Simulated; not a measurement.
**SiO₂: geometry relaxation (part 2 of 2)**

The same run, continued: SiO₂ (I4/mmm, 12 atoms in the cell); DFT LDA, scalar-relativistic, plane waves, PAW, no spin polarisation; cutoff 420 eV, 6×6×6 k-mesh, Gaussian smearing of 0.02 eV. The structure derives from a Materials Project entry.

Geometry of the input (Å; fractional positions):
```
-4.4720  4.4720  2.6118
4.4720  -4.4720  2.6118
4.4720  4.4720  -2.6118
Si 0.1769  0.1769  0.3538
Si 0.8231  0.1769  0.0000
Si 0.1769  0.8231  -0.0000
Si 0.8231  0.8231  0.6462
O  0.5000  0.5000  0.5000
O  0.0000  0.5000  -0.0000
O  0.5000  0.0000  0.0000
O  -0.0000  -0.0000  0.5000
O  0.0000  0.2085  0.2085
O  0.7915  -0.0000  0.7915
O  0.2085  0.0000  0.2085
O  -0.0000  0.7915  0.7915
```

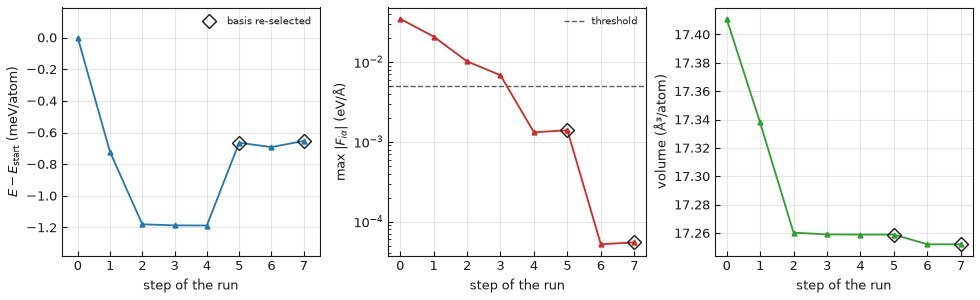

Figure 1. Progress of the relaxation, step by step (the first geometry is step 0 here and step 1 in the log). The atoms keep their places relative to the cell (all moves are under 0.005 Å). Cell: a = b 8.944 → 8.911 Å (−0.4 %), c 5.224 → 5.215 Å (−0.2 %). Volume −0.9 %. Distances before and after: Si1–O11 1.607 → 1.602 Å, Si1–O5 1.600 → 1.596 Å. The space group stays I4/mmm (No. 139). The energy falls by 0.7 meV per atom in 5 geometry steps. Largest force component: 0.035 eV/Å at the start, under 0.0001 eV/Å at the end. The pressure goes from −1.28 to 0.00 GPa. The energy change given includes the shifts at the re-selections in mid-walk, which come without any move. A last SCF at the same geometry on a re-selected plane-wave basis shifts the energy by +0.0 meV per atom. (Atoms are counted from 1 in the order of the input.)

```
basis re-selected at this cell: Δ(F+E_penalty+E_count) = +4.632e-4 eV, ΔP = -0.001 GPa vs the last step (what re-selecting the basis moved, of the pressure what is left beyond the Pulay correction that the steps carried, after the strain that the cell walked since its last selection, with what the two solves' SCF thresholds leave and, on support functions, any second-order correction that the steps lacked; it is no measure of the basis error at this ecutwfc). This SCF's stress stands 2.93e-3 GPa from its target on what of the cell is left free (relax.cell.stress_tol is 5.00e-2 GPa) and its largest allowed force component is 5.52e-5 eV/Å (relax.f_tol is 5.00e-3 eV/Å): within both
SCF converged after 5 iterations
Free energy (F): -6890.572692 eV
Harris-Foulkes:  -6890.572692 eV  (|F-HF|=8.19e-12)
Internal energy: -6890.572692 eV  (E = F + TS)
E sigma→0 (E₀):  -6890.572692 eV
Fermi energy:    2.395005 eV
--- Per-component energies (eV) ---
  E_band       = -467.593388
  E_kinetic    = 1605.062857
  E_local      = -5488.808460  (includes V_loc(G=0)·N_el)
  E_nonlocal   = 502.605390
  E_hartree    = 2086.044900
  E_xc         = -802.261795
  E_vxc        = -938.768500  (∫ρ·V_xc dr)
  E_paw        = -3133.794912  (= ΣΔE_a)
  E_vpaw       = -319.796098  (= ΣTr[D̂ρ^β])
  E_aug_tail   = 0.021418  (compensation charges beyond the density's cutoff)
  E_ewald      = -1660.554783
  E_core_change = 1.112695  (= ΣΔE_core)
  E_smearing   = -0.000000  (= −TS)
  E_closure    = -0.000000  (closes the sum)
  Σ components = -6890.572692   (vs F -6890.572692, Δ=0.00e0)
--- Forces (eV/Å), atoms counted from 1 ---
  atom   1  Si    -0.00005517    -0.00005517    -0.00000000
  atom   2  Si    -0.00005517     0.00005517    -0.00000000
  atom   3  Si     0.00005517    -0.00005517     0.00000000
  atom   4  Si     0.00005517     0.00005517    -0.00000000
  atom   5  O      0.00000000     0.00000000    -0.00000000
  atom   6  O      0.00000000    -0.00000000     0.00000000
  atom   7  O      0.00000000    -0.00000000    -0.00000000
  atom   8  O      0.00000000    -0.00000000     0.00000000
  atom   9  O     -0.00000860     0.00000000     0.00000000
  atom  10  O      0.00000000     0.00000860     0.00000000
  atom  11  O     -0.00000000    -0.00000860    -0.00000000
  atom  12  O      0.00000860    -0.00000000     0.00000000
  max |Σ_I F_I| component: 1.78e-18 eV/Å
--- Stress (GPa, compression-positive) ---
       -0.002932       0.000000       0.000000
        0.000000      -0.002932       0.000000
        0.000000       0.000000      -0.000786
  P = ⅓ Tr σ = -0.0022 GPa (-0.022 kbar)
--- Band table (eV; the first three rows and the last of 30) ---
  k-point 0: bands = ["-19.5613", "-18.6582", "-18.1006", "-18.1006", "-17.4588", "-17.4253", "-17.4253", "-17.4167", "-9.3222", "-9.3222", "-7.7383", "-6.3466", "-6.1543", "-6.1543", "-5.8067", "-5.7752", "-3.6836", "-3.1106", "-3.1106", "-2.9617", "-2.4386", "-2.3801", "-2.3801", "-2.2905", "-2.2905", "-1.7160", "-1.6747", "-1.6747", "-1.1339", "-0.9692", "-0.2948", "-0.2817", "5.0686", "7.9629", "8.1826", "8.6247", "8.7563", "9.1344", "9.1344", "9.8604", "9.8624", "9.8624", "10.7155", "10.8310"]
  k-point 1: bands = ["-19.5252", "-18.7709", "-18.0983", "-18.0239", "-17.4514", "-17.4254", "-17.4253", "-17.4199", "-9.4227", "-9.3126", "-7.5836", "-6.3131", "-6.1947", "-6.1419", "-5.8456", "-5.8097", "-3.6750", "-3.0709", "-3.0698", "-2.9468", "-2.5003", "-2.4603", "-2.4248", "-2.3905", "-2.2367", "-1.7889", "-1.6983", "-1.5654", "-0.9804", "-0.9175", "-0.3562", "-0.3305", "5.2342", "7.8053", "8.1542", "8.6780", "8.6783", "9.1635", "9.2347", "9.6522", "9.7625", "9.9034", "10.6346", "10.7843"]
  k-point 2: bands = ["-19.4238", "-18.9820", "-18.0936", "-17.9165", "-17.4341", "-17.4263", "-17.4255", "-17.4253", "-9.5904", "-9.2931", "-7.2801", "-6.3020", "-6.2199", "-6.1059", "-5.9491", "-5.8898", "-3.6464", "-2.9754", "-2.9592", "-2.9072", "-2.6447", "-2.5759", "-2.5545", "-2.5426", "-2.1770", "-1.9156", "-1.7468", "-1.2699", "-0.7857", "-0.7610", "-0.5562", "-0.4292", "5.6889", "7.1886", "8.2293", "8.5537", "8.9491", "9.2870", "9.3392", "9.4099", "9.6077", "9.9875", "10.1517", "10.5212"]
  k-point 29: bands = ["-19.1222", "-19.1222", "-18.7043", "-17.4430", "-17.4383", "-17.4156", "-17.4156", "-17.4126", "-10.4009", "-8.2278", "-6.8893", "-6.8893", "-6.2974", "-6.0782", "-6.0782", "-5.7583", "-3.6825", "-3.3433", "-3.0255", "-2.8651", "-2.6966", "-2.6966", "-2.5905", "-2.1187", "-2.1187", "-1.8714", "-1.7565", "-1.3182", "-1.3182", "-0.4581", "-0.2786", "-0.2786", "7.1763", "7.3122", "7.3122", "7.6928", "8.2543", "8.2543", "8.8134", "9.4334", "9.4334", "9.9478", "10.2556", "11.0578"]
--- Relaxed structure (6 steps of the walk, 6 accepted, 2 SCFs on fresh bases) ---
  F+E_penalty+E_count = -6890.57269187 eV   max|allowed force component| = 5.517e-5 eV/Å   (the final SCF, on the basis selected at the relaxed cell)
  cell:  # Å, volume = 207.0242 Å³
    - [-4.4553296906301085, 4.4553296906301085, 2.6073622166738155]
    - [4.4553296906301085, -4.4553296906301085, 2.6073622166738155]
    - [4.4553296906301085, 4.4553296906301085, -2.6073622166738155]
  atoms:
    - { symbol: Si, position: [0.17693719186832416, 0.17693719186832416, 0.3538743837366483] }
    - { symbol: Si, position: [0.823062808131676, 0.17693719186832418, 0.0] }
    - { symbol: Si, position: [0.17693719186832418, 0.823062808131676, 0.0] }
    - { symbol: Si, position: [0.823062808131676, 0.823062808131676, 0.6461256162633517] }
    - { symbol: O, position: [0.5, 0.5, 0.5] }
    - { symbol: O, position: [0.0, 0.5, 0.0] }
    - { symbol: O, position: [0.5, 0.0, 0.0] }
    - { symbol: O, position: [0.0, 0.0, 0.5] }
    - { symbol: O, position: [1.010167289813134e-21, 0.2089418892536779, 0.2089418892536779] }
    - { symbol: O, position: [0.7910581107463219, -1.5152509347197271e-21, 0.7910581107463219] }
    - { symbol: O, position: [0.2089418892536779, -1.5152509347197222e-21, 0.2089418892536779] }
    - { symbol: O, position: [1.0101672898131317e-21, 0.7910581107463219, 0.7910581107463219] }
```

### Trajectory as extended XYZ (Å, eV, eV/Å), 8 frames, from step=1 to step=8
```
12
Lattice="-4.4720 4.4720 2.6118 4.4720 -4.4720 2.6118 4.4720 4.4720 -2.6118" Properties=species:S:1:pos:R:3:forces:R:3 step=1 energy=-6890.56485 pressure_GPa=-1.28
Si    1.5821    1.5821    0.0000   -0.0348  -0.0348   0.0000
Si   -2.8899    2.8899    2.6118   -0.0348   0.0348   0.0000
Si    2.8899   -2.8899    2.6118    0.0348  -0.0348   0.0000
Si    2.8899    2.8899    2.6118    0.0348   0.0348   0.0000
O     2.2360    2.2360    1.3059    0.0000   0.0000   0.0000
O     2.2360   -2.2360    1.3059    0.0000   0.0000   0.0000
O    -2.2360    2.2360    1.3059    0.0000   0.0000   0.0000
O     2.2360    2.2360   -1.3059    0.0000   0.0000   0.0000
O     1.8653    0.0000    0.0000   -0.0311   0.0000   0.0000
O     0.0000    7.0788    0.0000    0.0000   0.0311   0.0000
O     0.0000    1.8653    0.0000    0.0000  -0.0311   0.0000
O     7.0788    0.0000    0.0000    0.0311   0.0000   0.0000
12
Lattice="-4.4650 4.4650 2.6090 4.4650 -4.4650 2.6090 4.4650 4.4650 -2.6090" Properties=species:S:1:pos:R:3:forces:R:3 step=2 energy=-6890.57352 pressure_GPa=-0.66
Si    1.5796    1.5796    0.0000   -0.0209  -0.0209   0.0000
Si   -2.8853    2.8853    2.6090   -0.0209   0.0209   0.0000
Si    2.8853   -2.8853    2.6090    0.0209  -0.0209   0.0000
Si    2.8853    2.8853    2.6090    0.0209   0.0209   0.0000
O     2.2325    2.2325    1.3045    0.0000   0.0000   0.0000
O     2.2325   -2.2325    1.3045    0.0000   0.0000   0.0000
O    -2.2325    2.2325    1.3045    0.0000   0.0000   0.0000
O     2.2325    2.2325   -1.3045    0.0000   0.0000   0.0000
O     1.8631    0.0000    0.0000   -0.0109   0.0000   0.0000
O     0.0000    7.0668    0.0000    0.0000   0.0109   0.0000
O     0.0000    1.8631    0.0000    0.0000  -0.0109   0.0000
O     7.0668    0.0000    0.0000    0.0109   0.0000   0.0000
12
Lattice="-4.4570 4.4570 2.6066 4.4570 -4.4570 2.6066 4.4570 4.4570 -2.6066" Properties=species:S:1:pos:R:3:forces:R:3 step=3 energy=-6890.57901 pressure_GPa=0.01
Si    1.5769    1.5769    0.0000   -0.0016  -0.0016   0.0000
Si   -2.8801    2.8801    2.6066   -0.0016   0.0016   0.0000
Si    2.8801   -2.8801    2.6066    0.0016  -0.0016   0.0000
Si    2.8801    2.8801    2.6066    0.0016   0.0016   0.0000
O     2.2285    2.2285    1.3033    0.0000   0.0000   0.0000
O     2.2285   -2.2285    1.3033    0.0000   0.0000   0.0000
O    -2.2285    2.2285    1.3033    0.0000   0.0000   0.0000
O     2.2285    2.2285   -1.3033    0.0000   0.0000   0.0000
O     1.8609    0.0000    0.0000    0.0102   0.0000   0.0000
O     0.0000    7.0532    0.0000    0.0000  -0.0102   0.0000
O     0.0000    1.8609    0.0000    0.0000   0.0102   0.0000
O     7.0532    0.0000    0.0000   -0.0102   0.0000   0.0000
12
Lattice="-4.4565 4.4565 2.6071 4.4565 -4.4565 2.6071 4.4565 4.4565 -2.6071" Properties=species:S:1:pos:R:3:forces:R:3 step=4 energy=-6890.57909 pressure_GPa=-0.00
Si    1.5768    1.5768    0.0000    0.0068   0.0068   0.0000
Si   -2.8797    2.8797    2.6071    0.0068  -0.0068   0.0000
Si    2.8797   -2.8797    2.6071   -0.0068   0.0068   0.0000
Si    2.8797    2.8797    2.6071   -0.0068  -0.0068   0.0000
O     2.2282    2.2282    1.3035    0.0000   0.0000   0.0000
O     2.2282   -2.2282    1.3035    0.0000   0.0000   0.0000
O    -2.2282    2.2282    1.3035    0.0000   0.0000   0.0000
O     2.2282    2.2282   -1.3035    0.0000   0.0000   0.0000
O     1.8620    0.0000    0.0000   -0.0028   0.0000   0.0000
O     0.0000    7.0509    0.0000    0.0000   0.0028   0.0000
O     0.0000    1.8620    0.0000    0.0000  -0.0028   0.0000
O     7.0509    0.0000    0.0000    0.0028   0.0000   0.0000
12
Lattice="-4.4562 4.4562 2.6074 4.4562 -4.4562 2.6074 4.4562 4.4562 -2.6074" Properties=species:S:1:pos:R:3:forces:R:3 step=5 energy=-6890.57910 pressure_GPa=0.00
Si    1.5769    1.5769    0.0000   -0.0013  -0.0013   0.0000
Si   -2.8793    2.8793    2.6074   -0.0013   0.0013   0.0000
Si    2.8793   -2.8793    2.6074    0.0013  -0.0013   0.0000
Si    2.8793    2.8793    2.6074    0.0013   0.0013   0.0000
O     2.2281    2.2281    1.3037    0.0000   0.0000   0.0000
O     2.2281   -2.2281    1.3037    0.0000   0.0000   0.0000
O    -2.2281    2.2281    1.3037    0.0000   0.0000   0.0000
O     2.2281    2.2281   -1.3037    0.0000   0.0000   0.0000
O     1.8618    0.0000    0.0000    0.0001   0.0000   0.0000
O     0.0000    7.0506    0.0000    0.0000  -0.0001   0.0000
O     0.0000    1.8618    0.0000    0.0000   0.0001   0.0000
O     7.0506    0.0000    0.0000   -0.0001   0.0000   0.0000
12
Lattice="-4.4562 4.4562 2.6074 4.4562 -4.4562 2.6074 4.4562 4.4562 -2.6074" Properties=species:S:1:pos:R:3:forces:R:3 step=6 energy=-6890.57283 pressure_GPa=-0.05
Si    1.5769    1.5769    0.0000   -0.0014  -0.0014   0.0000
Si   -2.8793    2.8793    2.6074   -0.0014   0.0014   0.0000
Si    2.8793   -2.8793    2.6074    0.0014  -0.0014   0.0000
Si    2.8793    2.8793    2.6074    0.0014   0.0014   0.0000
O     2.2281    2.2281    1.3037    0.0000   0.0000   0.0000
O     2.2281   -2.2281    1.3037    0.0000   0.0000   0.0000
O    -2.2281    2.2281    1.3037    0.0000   0.0000   0.0000
O     2.2281    2.2281   -1.3037    0.0000   0.0000   0.0000
O     1.8618    0.0000    0.0000    0.0001   0.0000   0.0000
O     0.0000    7.0506    0.0000    0.0000  -0.0001   0.0000
O     0.0000    1.8618    0.0000    0.0000   0.0001   0.0000
O     7.0506    0.0000    0.0000   -0.0001   0.0000   0.0000
12
Lattice="-4.4553 4.4553 2.6074 4.4553 -4.4553 2.6074 4.4553 4.4553 -2.6074" Properties=species:S:1:pos:R:3:forces:R:3 step=7 energy=-6890.57316 pressure_GPa=-0.00
Si    1.5766    1.5766    0.0000   -0.0001  -0.0001   0.0000
Si   -2.8787    2.8787    2.6074   -0.0001   0.0001   0.0000
Si    2.8787   -2.8787    2.6074    0.0001  -0.0001   0.0000
Si    2.8787    2.8787    2.6074    0.0001   0.0001   0.0000
O     2.2277    2.2277    1.3037    0.0000   0.0000   0.0000
O     2.2277   -2.2277    1.3037    0.0000   0.0000   0.0000
O    -2.2277    2.2277    1.3037    0.0000   0.0000   0.0000
O     2.2277    2.2277   -1.3037    0.0000   0.0000   0.0000
O     1.8618    0.0000    0.0000    0.0000   0.0000   0.0000
O     0.0000    7.0488    0.0000    0.0000   0.0000   0.0000
O     0.0000    1.8618    0.0000    0.0000   0.0000   0.0000
O     7.0488    0.0000    0.0000    0.0000   0.0000   0.0000
12
Lattice="-4.4553 4.4553 2.6074 4.4553 -4.4553 2.6074 4.4553 4.4553 -2.6074" Properties=species:S:1:pos:R:3:forces:R:3 step=8 energy=-6890.57269 pressure_GPa=-0.00
Si    1.5766    1.5766    0.0000   -0.0001  -0.0001   0.0000
Si   -2.8787    2.8787    2.6074   -0.0001   0.0001   0.0000
Si    2.8787   -2.8787    2.6074    0.0001  -0.0001   0.0000
Si    2.8787    2.8787    2.6074    0.0001   0.0001   0.0000
O     2.2277    2.2277    1.3037    0.0000   0.0000   0.0000
O     2.2277   -2.2277    1.3037    0.0000   0.0000   0.0000
O    -2.2277    2.2277    1.3037    0.0000   0.0000   0.0000
O     2.2277    2.2277   -1.3037    0.0000   0.0000   0.0000
O     1.8618    0.0000    0.0000    0.0000   0.0000   0.0000
O     0.0000    7.0488    0.0000    0.0000   0.0000   0.0000
O     0.0000    1.8618    0.0000    0.0000   0.0000   0.0000
O     7.0488    0.0000    0.0000    0.0000   0.0000   0.0000
```

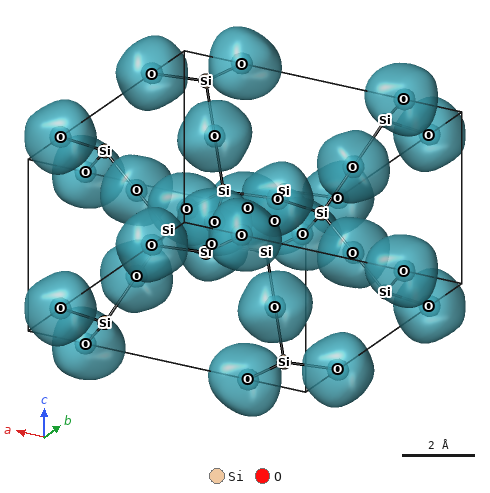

Figure 2. Isosurface of the ELF at 0.6 (cyan), seen at an oblique angle. Only the valence region is drawn (cores and ρ < 0.01 e/Å³ removed). Sticks mark near contacts. The outline is the cell set on symmetry axes. Values along some short contacts: The plotted fields are those of the smooth pseudo-waves, so they aren't physical inside the PAW spheres.

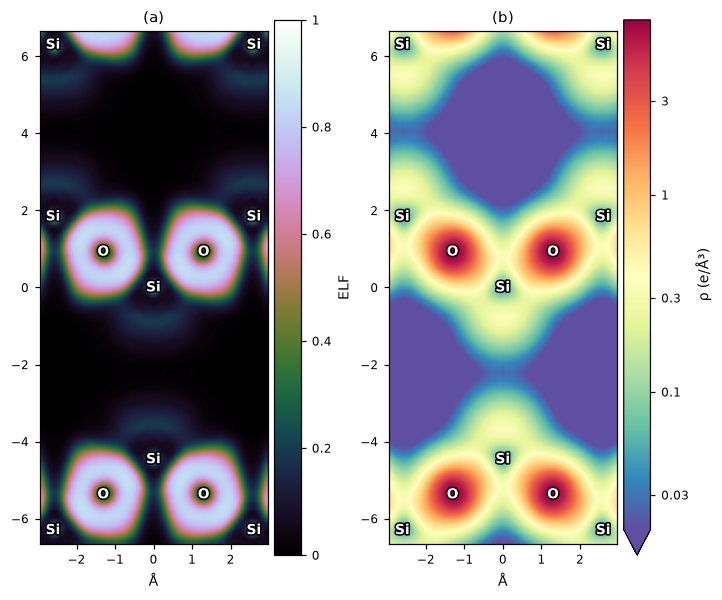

Figure 3. (a) electron localisation function; (b) valence charge density (pseudo) on the (110) plane of the conventional cell. The section cuts through Si and O sites. The density dies away to nearly zero in the voids.

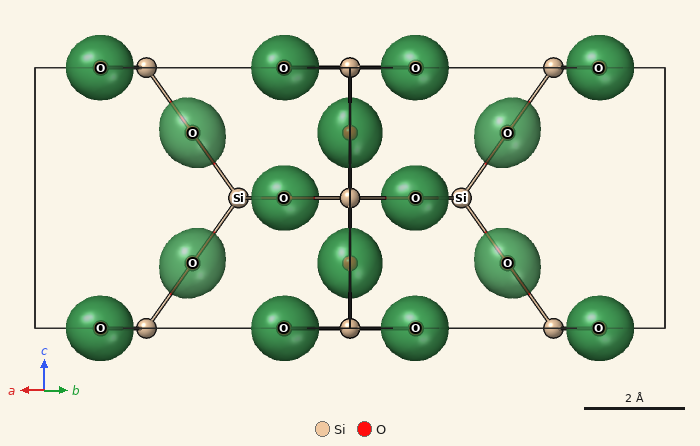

Figure 4. Isosurface of the valence charge density (pseudo) at 1.5 e/Å³ (green), seen along [110]. Sticks mark near contacts. The outline is the cell set on symmetry axes. At this value the density breaks into separate islands; it holds about 50 % of the electrons treated as valence. It is pinched off along the Si–O (1.60 Å) contacts. On the grid the lowest density along these lines, outside the cores, is 1.1 e/Å³ (Si–O, 1.60 Å).

A run of the LDA cell relaxation behind this (12 atoms in its input) took 63 s on 2 threads of Arm Neoverse V2, with a peak memory of 0.56 GiB. The command was `dft run input.yaml --threads 2 --pin off --max-ram 5120MiB --backend cpu --events-out ev --progress --plain --runs-dir out`. The host was shared with other jobs. The program was a development build.
